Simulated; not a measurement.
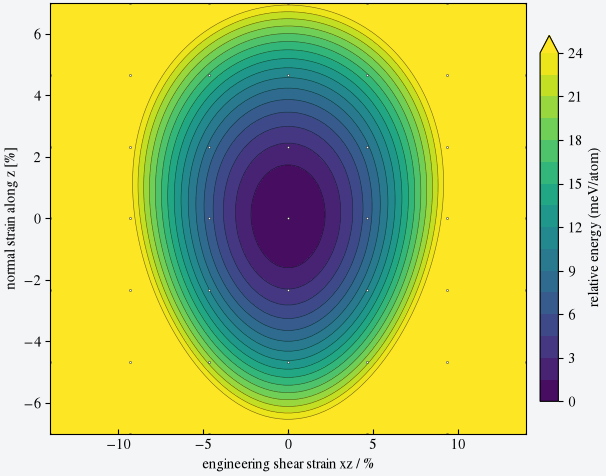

Te (R-3m, No. 166; 1 atom in the cell). The energy is mapped over two homogeneous strains (x along [1 0 0], y along [1 2 0], z along [0 0 1] of the conventional cell). Coordinates scanned: (1) engineering shear strain xz; (2) normal strain along z. Nothing is relaxed (symmetry fixes all fractional coordinates). The grid has 7 × 7 points; 28 points were computed and 21 follow by symmetry. Points are written as (first, second). Energies: meV/atom, counted from the lowest grid point. Theory: DFT PBEsol, scalar-relativistic, plane waves, PAW. Settings: cutoff 420 eV, k-mesh 15×15×15, gaussian smearing 0.15 eV, no spin polarisation.

Drawn: filled contours, dots at the grid points, one colour for all values above the top of the scale. Between grid points the surface is interpolated.

**Where is the minimum, and how stiff is the crystal against these two strains (in GPa)?**

The interpolated minimum is at 0.0 % and 0.0 %. Divided by the cell volume of 31.2 Å³, the second derivatives of the energy there are about 32 GPa along the first strain and 55 GPa along the second, with a cross term of about 0 GPa (clamped ions). Round the minimum the two coordinates are nearly uncoupled.

Time and hardware: the run behind this took 22 min of wall time on one thread of Arm Neoverse N1. Command: `dft run input.yaml --threads 1 --pin off --max-ram 2048MiB --backend cpu --events-out ev --progress --plain --runs-dir out`. The host was shared with other jobs. The program was a development build.
